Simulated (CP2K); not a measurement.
**Energy of CsH along an even scaling of the cell**

System: CsH (2 atoms in the cell).
Method: Kohn-Sham DFT of a periodic cell, r2SCAN, GTH-SCAN with UZH-TZVP basis, no spin polarisation (CP2K 2026.2).

The 6 runs differ only in the geometry, by an even scaling of the cell at fixed fractional positions. The structure derives from an entry of the Crystallography Open Database.

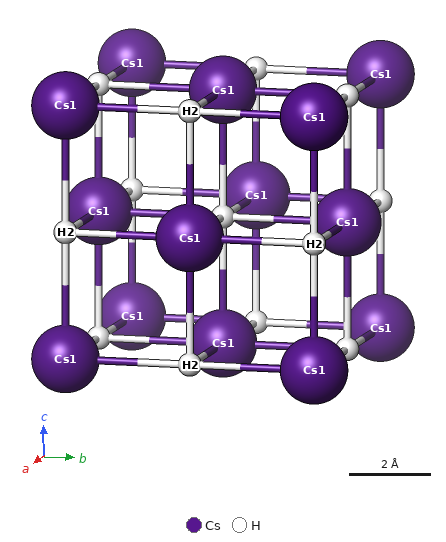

Figure 1. The structure of run 4 (ball-and-stick view of the cell 4 times as large as that of the calculation, set on its symmetry axes, seen slightly off an axis; atoms are numbered from 1 in the order of the input). An atom can appear more than once, as a periodic image.

## Input of run 4
```
&GLOBAL
  PROJECT csh_eos
  RUN_TYPE ENERGY_FORCE
  PRINT_LEVEL LOW
&END GLOBAL
&FORCE_EVAL
  METHOD QS
  STRESS_TENSOR ANALYTICAL
  &DFT
    BASIS_SET_FILE_NAME BASIS_MOLOPT_UZH
    POTENTIAL_FILE_NAME POTENTIAL_UZH
    WFN_RESTART_FILE_NAME previous-RESTART.kp
    &MGRID
      CUTOFF 800
      REL_CUTOFF 60
      NGRIDS 5
    &END MGRID
    &QS
      METHOD GPW
      EPS_DEFAULT 1.0E-10
    &END QS
    &KPOINTS
      SCHEME MONKHORST-PACK 7 7 7
      GAMMA_CENTERED T
      SYMMETRY T
      SYMMETRY_BACKEND SPGLIB
    &END KPOINTS
    &SCF
      SCF_GUESS RESTART
      EPS_SCF 1.0E-6
      MAX_SCF 100
      ADDED_MOS 10
      CHOLESKY OFF
      EPS_EIGVAL 1.0E-7
      &DIAGONALIZATION ON
        ALGORITHM STANDARD
      &END DIAGONALIZATION
      &MIXING ON
        METHOD BROYDEN_MIXING
        ALPHA 0.4
        BETA 1.5
        NBUFFER 8
      &END MIXING
      &SMEAR ON
        METHOD FERMI_DIRAC
        ELECTRONIC_TEMPERATURE 580.23
      &END SMEAR
    &END SCF
    &XC
      &XC_FUNCTIONAL
        &MGGA_X_R2SCAN
        &END MGGA_X_R2SCAN
        &MGGA_C_R2SCAN
        &END MGGA_C_R2SCAN
      &END XC_FUNCTIONAL
    &END XC
    &PRINT
      &KPOINTS ON
      &END KPOINTS
      &MULLIKEN ON
      &END MULLIKEN
      &MO ON
        ENERGIES T
        OCCUPATION_NUMBERS T
        &EACH
          QS_SCF 0
        &END EACH
        ADD_LAST NUMERIC
      &END MO
    &END PRINT
  &END DFT
  &SUBSYS
    &CELL
      ABC 4.5383714079 4.5383714079 4.5383714079
      ALPHA_BETA_GAMMA 60.0000000011 60.0000000009 60.0000000009
      PERIODIC XYZ
    &END CELL
    &COORD
      SCALED
      Cs  0.0000000000 0.0000000000 0.0000000000
      H   0.5000000000 0.5000000000 0.5000000000
    &END COORD
    &KIND Cs
      BASIS_SET TZVP-MOLOPT-SCAN-GTH-q9
      POTENTIAL GTH-SCAN-q9
    &END KIND
    &KIND H
      BASIS_SET TZVP-MOLOPT-SCAN-GTH-q1
      POTENTIAL GTH-SCAN-q1
    &END KIND
    &PRINT
      &ATOMIC_COORDINATES ON
      &END ATOMIC_COORDINATES
      &CELL ON
      &END CELL
    &END PRINT
  &END SUBSYS
  &PRINT
    &FORCES ON
    &END FORCES
    &STRESS_TENSOR ON
    &END STRESS_TENSOR
  &END PRINT
&END FORCE_EVAL
```

Command:
```bash
OMP_NUM_THREADS=1 cp2k.psmp -i csh_eos.inp -o csh_eos.out
```

Run 2 has the same physical settings and fractional positions; its lattice vectors (Å) are:
```
   4.447580    0.000000    0.000000
   2.223790    3.851717    0.000000
   2.223790    1.283906    3.631433
```

## Results, with one run withheld

```csv
run,volume per atom (Å³),"free energy per atom, from the lowest run given (meV)",pressure (GPa),gap on the mesh (eV)
1,30.457,9.10,1.09,2.78
2,31.105,?,?,?
3,31.753,2.55,0.55,2.83
4,33.049,0.00,0.10,2.87
5,33.697,0.01,−0.10,2.88
6,34.345,0.77,−0.27,2.90
```

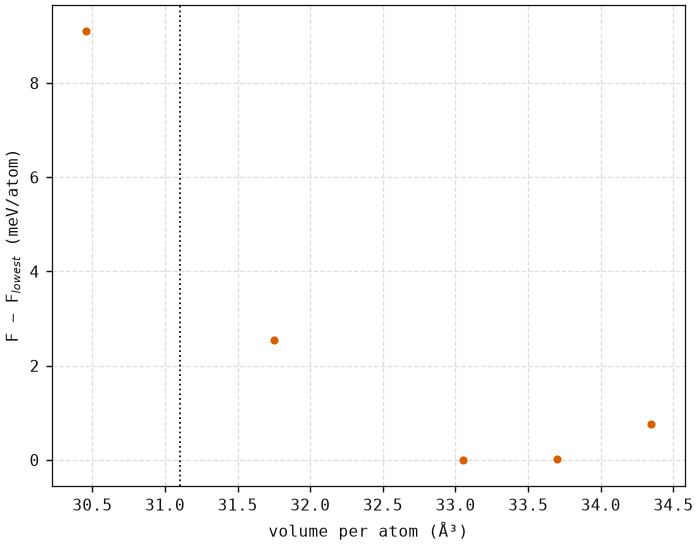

Figure 2. Free energy per atom of the runs given; the dotted line marks run 2.

Fit the runs given and predict run 2.

A cubic polynomial in V^(−2/3) (the Birch–Murnaghan form), fitted to the 5 runs given, misses them by under 0.01 meV per atom. With x = V^(−2/3) − 0.09797 Å⁻², it reads F = 0.46036 + 747.91 x + 2.5193e+05 x² − 2.8051e+05 x³ (meV per atom). At run 2 it gives 5.28 meV per atom, and the run itself gives 5.28. The slope of the fit gives a pressure −dF/dV of 0.81 GPa there, and the run prints 0.81 GPa. The fit has its minimum at 33.364 Å³ per atom, where V d²F/dV² gives 10.1 GPa: the bulk modulus at this level, since symmetry fixes the shape and the positions. The gap on the mesh goes, without turning, from 2.78 eV in run 1 to 2.90 eV in run 6; run 2 has 2.81 eV. These are gaps of this functional on this mesh, which can miss the band edges; they aren't the measured gap.

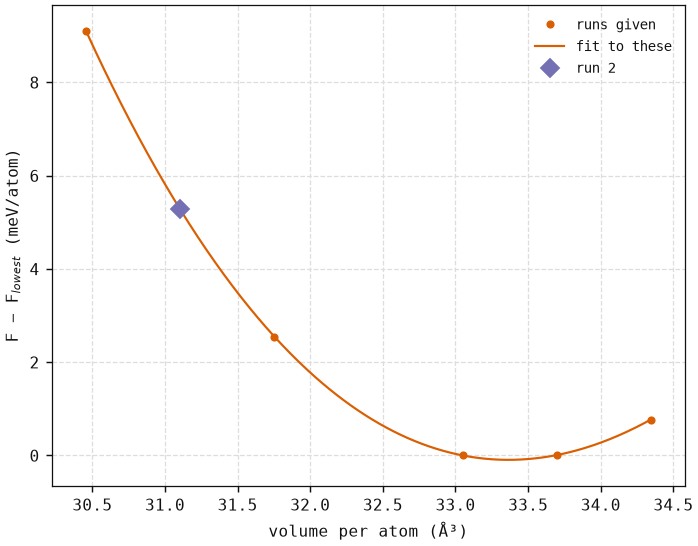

Figure 3. The fit and the withheld run.

## Some lines of the output (run 2)
```
[...]
  Total energy (extrapolated to T->0):                        -20.73092544898289
 MO| E(Fermi):            0.146805 a.u.          3.994761 eV
 MO| Band gap:            0.136376 a.u.          3.710991 eV
 MO| Band gap:            0.175189 a.u.          4.767123 eV
 MO| Band gap:            0.175367 a.u.          4.771991 eV
 MO| Band gap:            0.174870 a.u.          4.758450 eV
 MO| Band gap:            0.161611 a.u.          4.397655 eV
 MO| Band gap:            0.147145 a.u.          4.004018 eV
 MO| Band gap:            0.182407 a.u.          4.963553 eV
 MO| Band gap:            0.178489 a.u.          4.856932 eV
 MO| Band gap:            0.180762 a.u.          4.918786 eV
 MO| Band gap:            0.155760 a.u.          4.238448 eV
 MO| Band gap:            0.151952 a.u.          4.134817 eV
 MO| Band gap:            0.162750 a.u.          4.428659 eV
```

Cost: 6 timed runs behind this (r2SCAN single point; inputs of 2 atoms) needed 52 to 64 s of wall time each (median 58 s), on one thread of Arm Neoverse V2. The hosts were shared with other jobs.
